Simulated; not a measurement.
Consider Al2O3.

The calculation's input:

```
crystal:
  lattice:
    - [-4.7738611797, -2.7561900372, 4.3382851415]
    - [4.7738611797, -2.7561900372, 4.3382851415]
    - [0.0, 5.5123800743, 4.3382851415]
  atoms:
    - { symbol: Al, position: [0.1479209717, 0.1479209717, 0.1479209717] }
    - { symbol: Al, position: [0.6479209717, 0.6479209717, 0.1479209717] }
    - { symbol: Al, position: [0.6479209717, 0.1479209717, 0.6479209717] }
    - { symbol: Al, position: [0.1479209717, 0.6479209717, 0.6479209717] }
    - { symbol: Al, position: [0.3520790283, 0.3520790283, 0.3520790283] }
    - { symbol: Al, position: [0.8520790283, 0.8520790283, 0.3520790283] }
    - { symbol: Al, position: [0.8520790283, 0.3520790283, 0.8520790283] }
    - { symbol: Al, position: [0.3520790283, 0.8520790283, 0.8520790283] }
    - { symbol: Al, position: [0.6479209717, 0.6479209717, 0.6479209717] }
    - { symbol: Al, position: [0.1479209717, 0.1479209717, 0.6479209717] }
    - { symbol: Al, position: [0.1479209717, 0.6479209717, 0.1479209717] }
    - { symbol: Al, position: [0.6479209717, 0.1479209717, 0.1479209717] }
    - { symbol: Al, position: [0.8520790283, 0.8520790283, 0.8520790283] }
    - { symbol: Al, position: [0.3520790283, 0.3520790283, 0.8520790283] }
    - { symbol: Al, position: [0.3520790283, 0.8520790283, 0.3520790283] }
    - { symbol: Al, position: [0.8520790283, 0.3520790283, 0.3520790283] }
    - { symbol: O, position: [0.4029299273, 0.5970700727, 0.75] }
    - { symbol: O, position: [0.9029299273, 0.0970700727, 0.75] }
    - { symbol: O, position: [0.9029299273, 0.5970700727, 0.25] }
    - { symbol: O, position: [0.4029299273, 0.0970700727, 0.25] }
    - { symbol: O, position: [0.4029299273, 0.25, 0.5970700727] }
    - { symbol: O, position: [0.9029299273, 0.75, 0.5970700727] }
    - { symbol: O, position: [0.9029299273, 0.25, 0.0970700727] }
    - { symbol: O, position: [0.4029299273, 0.75, 0.0970700727] }
    - { symbol: O, position: [0.5970700727, 0.75, 0.4029299273] }
    - { symbol: O, position: [0.0970700727, 0.25, 0.4029299273] }
    - { symbol: O, position: [0.0970700727, 0.75, 0.9029299273] }
    - { symbol: O, position: [0.5970700727, 0.25, 0.9029299273] }
    - { symbol: O, position: [0.75, 0.4029299273, 0.5970700727] }
    - { symbol: O, position: [0.25, 0.9029299273, 0.5970700727] }
    - { symbol: O, position: [0.25, 0.4029299273, 0.0970700727] }
    - { symbol: O, position: [0.75, 0.9029299273, 0.0970700727] }
    - { symbol: O, position: [0.25, 0.5970700727, 0.4029299273] }
    - { symbol: O, position: [0.75, 0.0970700727, 0.4029299273] }
    - { symbol: O, position: [0.75, 0.5970700727, 0.9029299273] }
    - { symbol: O, position: [0.25, 0.0970700727, 0.9029299273] }
    - { symbol: O, position: [0.5970700727, 0.4029299273, 0.25] }
    - { symbol: O, position: [0.0970700727, 0.9029299273, 0.25] }
    - { symbol: O, position: [0.0970700727, 0.4029299273, 0.75] }
    - { symbol: O, position: [0.5970700727, 0.9029299273, 0.75] }
basis:
  ecutwfc: 420
  xc_grid: 2
kpoints:
  mp_grid: { grid: [2, 2, 2], shift: [0.5, 0.5, 0.5] }
hamiltonian:
  xc: pbesol
scf:
  occupations: { method: gaussian, width: 0.02 }
output:
  forces: true
  stress: true
  eigenvalues: true
  write_density: true
  write_potential: true
  elf: true
  volumetric_format: npy
```

Run with:

```sh
dft run input.yaml --threads 8 --pin off --max-ram 16384MiB --backend cpu --events-out ev --progress --plain --runs-dir out
```

Space group R-3c; a cell that goes back to a database of computed crystals (as listed there, or changed since), not necessarily the ambient phase.

These are results of DFT PBEsol, scalar-relativistic, plane waves, PAW, not measurements.

### Predict the valence pseudo-density and electron localisation function between the atoms.

Al–O (1.86 Å): the density is about 0.64 e/Å³ at the midpoint; the ELF peaks at about 0.85 in the valence shell of O, 0.7 Å from its nucleus, and is about 0.80 at the midpoint.
Al–O (1.97 Å): ρ at the midpoint is about 0.51 e/Å³; the ELF peaks at about 0.85 in the valence shell of O, 0.7 Å from its nucleus, and is about 0.75 at the midpoint.

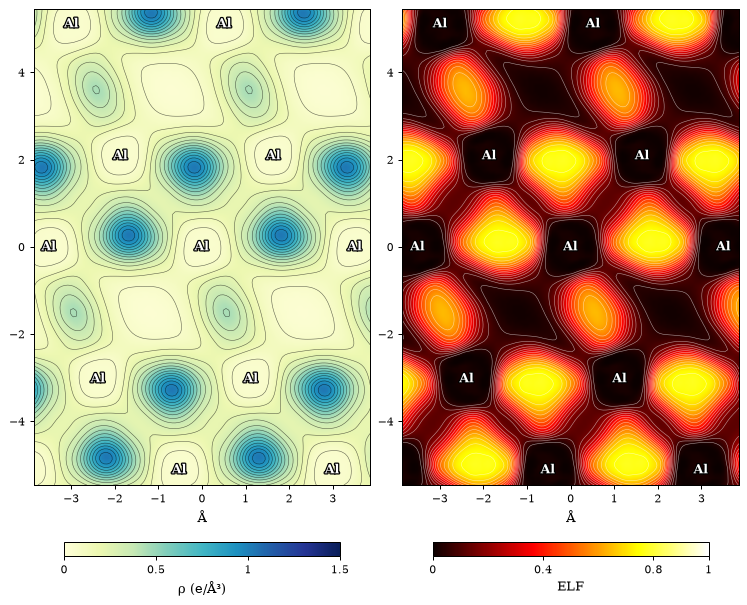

Computed valence pseudo-density and electron localisation function on the (11̄0) plane of the calculation cell, in this order. Atoms just off the plane (O, 0.7 Å away) can leave unmarked features too.

In a PAW calculation such maps are meaningful between the atoms, not at the nuclei.

The PBEsol single point behind this (40 atoms in its input) needed 2.1 s of wall time on 8 threads of Arm Neoverse V1, with a peak memory of 0.78 GiB. The host was shared, so the time is rough. The program was a development build.
